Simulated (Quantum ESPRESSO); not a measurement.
# Single-point calculation, with input and output: Al₂O₃ (part 2 of 2)

Al₂O₃ (5 atoms in the cell); Kohn-Sham DFT of a periodic cell, LDA, GBRV 1.5 LDA, no spin polarisation (Quantum ESPRESSO 7.5); cutoff 612.26 eV, 10×10×4 k-mesh, fermi-dirac of 0.05 eV. The structure derives from a Materials Project entry. The volume is scaled by 1.04.

Geometry of the input (Å; fractional positions):
```
3.0572  0.0000  0.0000
-1.5286  2.6476  0.0000
0.0000  0.0000  7.6743
Al 0.0000  0.0000  0.7220
Al 0.0000  0.0000  0.2780
O  0.0000  0.0000  0.5000
O  0.6667  0.3333  0.8005
O  0.3333  0.6667  0.1995
```

The program's output, continued
```
   -14.3034 -14.2306 -11.9380  -2.1980  -1.6663  -0.4845   0.1383   0.2069
     0.5710   1.6060   2.8089   3.9226   9.0885   9.4604  10.8539  12.6831
    14.0972  14.5330  16.0685

          k = 0.0000 0.3464-0.1992 (  2128 PWs)   bands (ev):

   -14.2729 -14.2620 -11.9370  -2.1816  -1.6417  -0.5836   0.1627   0.1817
     0.6574   1.4935   2.9269   3.9239   8.9458   9.5815  10.7769  12.9074
    13.7450  14.5373  16.0617

          k = 0.0000 0.4619 0.0000 (  2150 PWs)   bands (ev):

   -14.0661 -14.0064 -11.8404  -2.7331  -2.4249  -0.1088  -0.0314   0.0709
     0.5004   1.4604   2.5693   3.8095   8.7879   9.9237  11.6594  12.2485
    13.7983  14.3981  15.0714

          k = 0.0000 0.4619 0.0996 (  2142 PWs)   bands (ev):

   -14.0503 -14.0227 -11.8398  -2.7877  -2.3547  -0.2071  -0.0185   0.0573
     0.6954   1.3429   2.5555   3.8110   9.0223   9.6659  11.5080  12.3507
    14.1880  14.1960  15.1656

          k = 0.0000 0.4619-0.1992 (  2136 PWs)   bands (ev):

   -14.0483 -14.0246 -11.8402  -2.8025  -2.3175  -0.2194   0.0103   0.0276
     0.6550   1.2908   2.6608   3.8126   9.0798   9.6225  11.1481  12.8510
    13.7038  14.3464  15.3765

          k = 0.0000-0.5774 0.0000 (  2128 PWs)   bands (ev):

   -13.9507 -13.9358 -11.8036  -2.9557  -2.6800  -0.0905  -0.0611   0.0167
     0.7336   1.2111   2.5253   3.7672   8.5754  10.0800  11.8646  12.6113
    13.3044  14.2401  14.8767

          k = 0.0000-0.5774 0.0996 (  2140 PWs)   bands (ev):

   -13.9554 -13.9309 -11.8040  -3.0059  -2.6157  -0.0757  -0.0644   0.0010
     0.7620   1.1345   2.5583   3.7690   8.7376   9.8415  11.8311  12.4553
    13.6606  14.1911  15.0164

          k = 0.0000-0.5774-0.1992 (  2160 PWs)   bands (ev):

   -13.9586 -13.9275 -11.8044  -3.0435  -2.5635  -0.0743  -0.0462  -0.0295
     0.8616   0.9917   2.5926   3.7707   8.9982   9.5171  11.7449  12.4302
    13.9440  14.1489  15.1582

          k = 0.1000 0.1732 0.0000 (  2136 PWs)   bands (ev):

   -14.6731 -14.5075 -12.0978  -1.5797  -0.4767  -0.1160   0.0414   0.3814
     0.3990   1.9523   3.4984   4.0726   7.5735   9.0489  11.1711  13.0916
    14.5276  14.9860  15.6069

          k = 0.1000 0.1732 0.0996 (  2122 PWs)   bands (ev):

   -14.6505 -14.5327 -12.0940  -1.6088  -0.4666  -0.3124   0.3272   0.3913
     0.4511   1.7567   3.5515   4.0710   7.7398   8.7923  11.4181  12.8051
    14.5661  14.7870  16.1662

          k = 0.1000 0.1732-0.1992 (  2128 PWs)   bands (ev):

   -14.6024 -14.5836 -12.0902  -1.6371  -0.4273  -0.4258   0.3733   0.3778
     0.7223   1.4985   3.5982   4.0691   8.0402   8.4168  11.7592  12.4265
    14.6060  14.6956  16.1683

          k = 0.1000 0.2887 0.0000 (  2128 PWs)   bands (ev):

   -14.4252 -14.2944 -11.9831  -1.8946  -1.3249  -0.3060   0.0326   0.1570
     0.2527   1.8494   3.0153   3.8897   8.7401   9.6293  11.0344  12.5423
    13.8823  15.3051  15.7151

          k = 0.1000 0.2887 0.0996 (  2130 PWs)   bands (ev):

   -14.4056 -14.3158 -11.9808  -1.8996  -1.2828  -0.5266   0.0787   0.1360
     0.5265   1.6914   3.0535   3.8871   8.8238   9.5833  10.8800  12.7370
    13.9781  14.7141  16.3234

          k = 0.1000 0.2887-0.1992 (  2130 PWs)   bands (ev):

   -14.3657 -14.3572 -11.9788  -1.8786  -1.2599  -0.6549   0.0922   0.1116
     0.7181   1.5328   3.1409   3.8809   8.8639   9.4250  11.0354  12.6853
    13.9450  14.5452  16.4195

          k = 0.1000 0.4041 0.0000 (  2142 PWs)   bands (ev):

   -14.1522 -14.0697 -11.8700  -2.4406  -2.0882  -0.3029  -0.1903   0.0820
     0.3893   1.6151   2.6895   3.7184   9.2965   9.9122  11.2722  12.3884
    13.7655  14.7766  15.3451

          k = 0.1000 0.4041 0.0996 (  2145 PWs)   bands (ev):

   -14.1360 -14.0867 -11.8689  -2.4828  -2.0259  -0.3893  -0.1702  -0.0070
     0.6258   1.5044   2.6864   3.7161   9.5438   9.7235  11.0789  12.4798
    14.0773  14.5351  15.4851

          k = 0.1000 0.4041-0.1992 (  2130 PWs)   bands (ev):

   -14.1184 -14.1046 -11.8687  -2.4854  -1.9972  -0.4344  -0.1380  -0.0599
     0.6755   1.4223   2.7894   3.7077   9.3633   9.9618  10.8524  12.8004
    13.7889  14.4467  15.7322

          k = 0.1000 0.5196 0.0000 (  2143 PWs)   bands (ev):

   -13.9614 -13.9306 -11.8020  -2.8119  -2.5342  -0.3923  -0.3369   0.1400
     0.6743   1.2842   2.5805   3.6186   8.9617  10.3321  11.7670  12.6024
    13.4732  14.2273  14.9403

          k = 0.1000 0.5196 0.0996 (  2140 PWs)   bands (ev):

   -13.9525 -13.9396 -11.8020  -2.8671  -2.4669  -0.4341  -0.3031   0.1101
     0.7942   1.1839   2.5752   3.6148   9.1463  10.0703  11.9458  12.2285
    13.9865  14.1868  15.0229

          k = 0.1000 0.5196-0.1992 (  2140 PWs)   bands (ev):

   -13.9588 -13.9330 -11.8024  -2.8951  -2.4239  -0.4642  -0.2738   0.1231
     0.7689   1.1369   2.6306   3.6075   9.3306   9.8354  11.6640  12.5452
    13.9315  14.2643  15.2627

          k = 0.2000 0.3464 0.0000 (  2146 PWs)   bands (ev):

   -14.1853 -14.0943 -11.8810  -2.2413  -1.8467  -0.4649  -0.4206   0.0621
     0.3552   1.6829   2.8033   3.5873   9.8717  10.0396  10.7234  12.7181
    13.5436  15.0993  15.5336

          k = 0.2000 0.3464 0.0996 (  2138 PWs)   bands (ev):

   -14.1724 -14.1080 -11.8801  -2.2535  -1.8125  -0.5089  -0.4048  -0.0718
     0.5522   1.5884   2.8590   3.5717   9.7454  10.1750  10.7232  12.6346
    13.7229  14.8122  15.7930

          k = 0.2000 0.3464-0.1992 (  2124 PWs)   bands (ev):

   -14.1421 -14.1389 -11.8792  -2.2642  -1.7787  -0.5530  -0.3811  -0.1626
     0.7174   1.4770   2.9141   3.5535   9.6718  10.2585  10.7229  12.5646
    13.9832  14.4713  16.1393

          k = 0.2000 0.4619 0.0000 (  2140 PWs)   bands (ev):

   -13.9734 -13.9275 -11.7996  -2.5027  -2.2096  -0.8867  -0.8217   0.3015
     0.5359   1.3921   2.6993   3.3403   9.8677  10.7049  11.1239  13.0131
    13.6176  14.3417  14.9216

          k = 0.2000 0.4619 0.0996 (  2140 PWs)   bands (ev):

   -13.9643 -13.9368 -11.7993  -2.5486  -2.1549  -0.9189  -0.7883   0.2059
     0.6898   1.3316   2.6925   3.3228   9.9624  10.6218  11.1291  12.7372
    14.0245  14.6286  14.8847

          k = 0.2000 0.4619-0.1992 (  2136 PWs)   bands (ev):

   -13.9572 -13.9439 -11.7994  -2.5703  -2.1243  -0.9411  -0.7622   0.1798
     0.7330   1.2847   2.7349   3.2921  10.0103  10.4958  11.1991  12.7417
    14.1445  14.4182  15.5302

          k = 0.2000 0.5774 0.0000 (  2140 PWs)   bands (ev):

   -13.8813 -13.8688 -11.7690  -2.5948  -2.3414  -1.0645  -0.9756   0.3628
     0.8024   1.1128   2.6753   3.2523   9.7020  10.8447  11.7672  13.1741
    13.2385  14.1589  14.7337

          k = 0.2000 0.5774 0.0996 (  2147 PWs)   bands (ev):

   -13.8827 -13.8673 -11.7691  -2.6469  -2.2837  -1.1047  -0.9321   0.3736
     0.8249   1.0849   2.6656   3.2290   9.8154  10.6728  11.8157  12.7741
    13.9171  14.1896  14.9280

          k = 0.2000 0.5774-0.1992 (  2138 PWs)   bands (ev):

   -13.8839 -13.8661 -11.7692  -2.6859  -2.2393  -1.1321  -0.9000   0.3736
     0.9007   1.0117   2.6600   3.2035   9.9834  10.4576  11.8540  12.6421
    14.2249  14.4485  15.2608

          k = 0.3000 0.5196 0.0000 (  2140 PWs)   bands (ev):

   -13.8557 -13.8413 -11.7558  -2.3063  -2.0469  -1.5411  -1.4589   0.6084
     0.6900   1.0679   2.7787   3.0135  10.4712  10.7503  11.5223  13.6180
    13.6910  13.8589  14.4602

          k = 0.3000 0.5196 0.0996 (  2151 PWs)   bands (ev):

   -13.8542 -13.8429 -11.7558  -2.3620  -2.0032  -1.5581  -1.4197   0.5672
     0.7588   1.0670   2.7547   2.9761  10.4708  10.7952  11.4813  13.3070
    14.0447  14.2965  14.6311

          k = 0.3000 0.5196-0.1992 (  2152 PWs)   bands (ev):

   -13.8520 -13.8451 -11.7557  -2.4044  -1.9743  -1.5703  -1.3828   0.5339
     0.8287   1.0568   2.7341   2.9347  10.4706  10.8449  11.4355  13.2029
    14.4132  14.6459  15.1826

          k = 0.0000 0.1155-0.0996 (  2132 PWs)   bands (ev):

   -14.7922 -14.6611 -12.1639  -1.6482   0.0560   0.1858   0.3891   0.5344
     0.5507   1.7349   3.9433   4.1804   6.9618   8.1770  11.5314  13.0135
    14.9356  15.3939  15.7763

          k = 0.0000 0.2309-0.0996 (  2124 PWs)   bands (ev):

   -14.5860 -14.4725 -12.0630  -1.6393  -0.7692  -0.4327   0.3530   0.3562
     0.3907   1.7682   3.3963   4.0642   7.9988   8.9543  11.5584  12.4397
    14.3375  14.9197  16.0775

          k = 0.0000 0.3464-0.0996 (  2139 PWs)   bands (ev):

   -14.3106 -14.2229 -11.9390  -2.1496  -1.7091  -0.4159   0.1437   0.2012
     0.3738   1.6613   2.9279   3.9231   8.8421   9.5329  11.1768  12.4905
    13.6854  14.8682  15.7510

          k = 0.0000 0.4619-0.0996 (  2142 PWs)   bands (ev):

   -14.0652 -14.0072 -11.8409  -2.7551  -2.3814  -0.1098  -0.0161   0.0547
     0.4463   1.4117   2.6744   3.8112   8.8173   9.9162  11.2053  12.9676
    13.3417  14.3814  15.2701

          k =-0.1000 0.2887-0.0996 (  2130 PWs)   bands (ev):

   -14.4082 -14.3129 -11.9812  -1.8730  -1.3112  -0.4865   0.0504   0.1412
     0.4569   1.7190   3.1092   3.8838   8.7630   9.4951  11.2022  12.4663
    13.8548  14.9240  16.0737

          k =-0.1000 0.4041-0.0996 (  2145 PWs)   bands (ev):

   -14.1449 -14.0773 -11.8698  -2.4456  -2.0584  -0.3483  -0.1731   0.0224
     0.4503   1.5432   2.7940   3.7103   9.2106  10.0442  11.0158  12.8177
    13.4442  14.6341  15.5768

          k =-0.1000 0.5196-0.0996 (  2140 PWs)   bands (ev):

   -13.9649 -13.9269 -11.8025  -2.8510  -2.4805  -0.4355  -0.2963   0.1696
     0.6205   1.2532   2.6335   3.6119   9.0668  10.1679  11.5956  12.8709
    13.4245  14.2334  15.1406

          k =-0.2000 0.4619-0.0996 (  2140 PWs)   bands (ev):

   -13.9700 -13.9308 -11.7996  -2.5317  -2.1716  -0.9176  -0.7897   0.2733
     0.5716   1.3588   2.7377   3.3123   9.8998  10.5869  11.2004  13.0242
    13.6270  14.3801  15.2156

     the Fermi energy is     5.2440 ev

!    total energy              =    -110.73128686 Ry
     estimated scf accuracy    <          9.8E-10 Ry
     smearing contrib. (-TS)   =      -0.00000000 Ry
     internal energy E=F+TS    =    -110.73128686 Ry

     The total energy is F=E-TS. E is the sum of the following terms:
     one-electron contribution =     -45.78719837 Ry
     hartree contribution      =      36.40021974 Ry
     xc contribution           =     -30.30750443 Ry
     ewald contribution        =     -71.03680380 Ry

     convergence has been achieved in  10 iterations

     Forces acting on atoms (cartesian axes, Ry/au):

     atom    1 type  1   force =     0.00000000   -0.00000000   -0.01822938
     atom    2 type  1   force =     0.00000000   -0.00000000    0.01822938
     atom    3 type  2   force =     0.00000000    0.00000000    0.00000000
     atom    4 type  2   force =     0.00000000   -0.00000000   -0.02664657
     atom    5 type  2   force =     0.00000000   -0.00000000    0.02664657

     Total force =     0.045659     Total SCF correction =     0.000090

     Computing stress (Cartesian axis) and pressure

          total   stress  (Ry/bohr**3)                   (kbar)     P=     -126.74
  -0.00084497  -0.00000000   0.00000000         -124.30       -0.00        0.00
  -0.00000000  -0.00084497   0.00000000           -0.00     -124.30        0.00
   0.00000000   0.00000000  -0.00089476            0.00        0.00     -131.62

=------------------------------------------------------------------------------=
   JOB DONE.
=------------------------------------------------------------------------------=
```

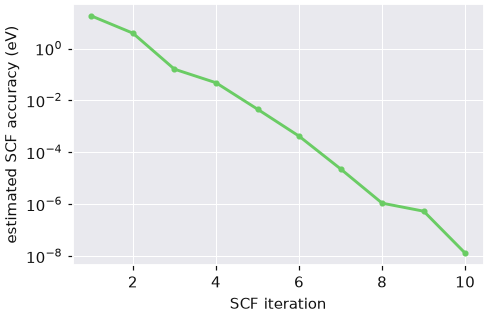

Convergence of the self-consistent field: estimated SCF accuracy against the iteration. The field takes 10 iterations in all.

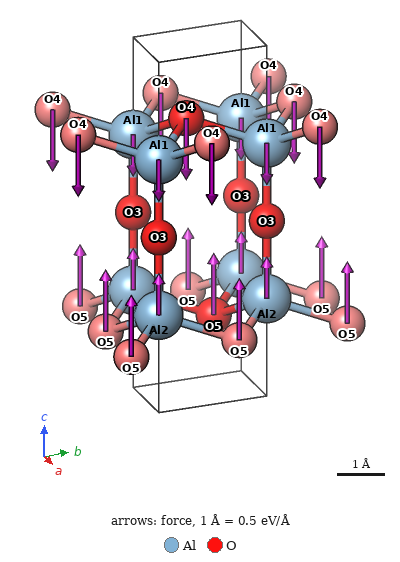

Forces on the atoms as pink arrows (ball-and-stick view of the cell of the calculation, seen slightly off an axis; neighbours outside the cell are drawn fainter; atoms are numbered from 1 in the order of the input). The largest act on O4, O5 (0.69 eV/Å); Al1, Al2 (0.47 eV/Å). The geometry is not a stationary point of this energy.

Key numbers

```csv
quantity,value
outcome,converged
space group (tolerance 0.01 Å),P-3m1 (164)
electrons treated,24
free energy,−1506.5759 eV
Fermi energy,5.244 eV
gap on the k-point mesh,1.93 eV
pressure,−12.67 GPa
largest force (length of the vector),0.685 eV/Å
wall time,18 s (CPU time 36 s)
peak memory,0.28 GiB
```

The cell is under a tension of 12.7 GPa at this level, so it is not at its volume of zero pressure.

Hardware used: 2 MPI ranks of Intel Xeon Platinum 8259CL (Skylake/Cascade Lake). The host was shared with other jobs.
